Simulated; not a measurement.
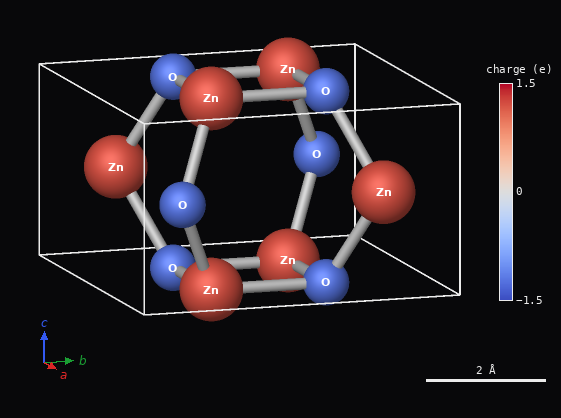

The image is a ball-and-stick drawing of a crystal, viewed slightly off an axis. Atoms at the boundary of the simulation cell (the box) are drawn once for each face, edge or corner they touch. The atoms of this ZnO cell are coloured by their Bader charge.

Setup: unnamed code, DFT PBE, scalar-relativistic, plane waves, PAW; a cutoff energy of 420 eV, a 6×6×8 grid in reciprocal space, Gaussian smearing of 0.02 eV, no spin polarisation.

Who donates electrons here and who accepts them?

Answer. Most positive: Zn; most negative: O. Charges: about Zn +1.2 e; O -1.2 e.

Origin of the cell: a structure listed in the Materials Project. Earlier steps of the study may have refined or changed the cell and positions. The program was used for an electronic-structure calculation on it.

Timing: a run of the PBE single point behind this (8 atoms in its input) took 5.1 min (wall time) on one thread of Intel Xeon at 2.5 GHz (Skylake/Cascade Lake), with a peak memory of 0.67 GiB. The host was shared with other jobs. The program was a development build.
